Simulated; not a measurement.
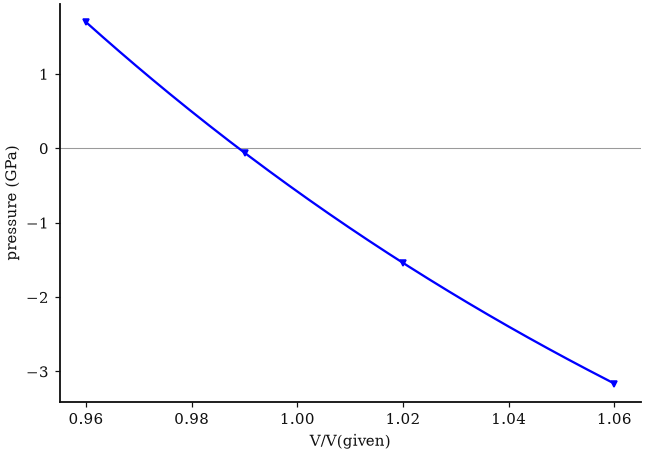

Plotted: pressure against V/V(given) for Bi₂Te₃, space group R-3m (No. 166).

Structure:
```
CELL_PARAMETERS angstrom
2.19300 1.26610 10.16570
-2.19300 1.26610 10.16570
0.00000 -2.53230 10.16570
ATOMIC_POSITIONS crystal
Bi 0.40000 0.40000 0.40000
Bi 0.60000 0.60000 0.60000
Te 0.00000 0.00000 0.00000
Te 0.20950 0.20950 0.20950
Te 0.79050 0.79050 0.79050
```

How it was computed, with an electronic-structure code: periodic Kohn-Sham DFT of a crystal at fixed atoms, scaled to the stated factor times the given cell; pressure positive in compression. Level: PBEsol, no spin-orbit coupling.

method all-electron PAW; relativity scalar; k mesh 7×7×7; occupations Fermi–Dirac; smearing width 0.08 eV; nucleus Gaussian.

V(given) is 33.87 Å³/atom.

From this curve and the settings, what does the calculation give for the largest field gradient Vzz at the same points?

The largest field gradient Vzz falls from 9.756 1e21 V/m² at V/V(given) 0.96 to 9.705 1e21 V/m² at 1.06.

```tsv
V/V(given)	largest field gradient Vzz (1e21 V/m²)
0.96	9.756
0.99	9.750
1.02	9.736
1.06	9.705
```

Limits of the calculation: field gradient without spin-orbit coupling on heavy atoms; no spin-orbit coupling on heavy atoms; small gap, it may come from the mesh; the atomic fractions, and in a volume scan the shape, are frozen while scaling, which makes layered, chain and framework solids too stiff.

Time and hardware: 4 timed runs behind this (inputs of 5 atoms) took 15 s of wall time each, on 2 threads of Arm Neoverse V1. Launch command: `dft run input.yaml --threads 2 --pin off --max-ram 8192MiB --backend cpu --events-out ev --progress --plain --runs-dir out`. The hosts were shared, so the times are rough. The program was a development build.
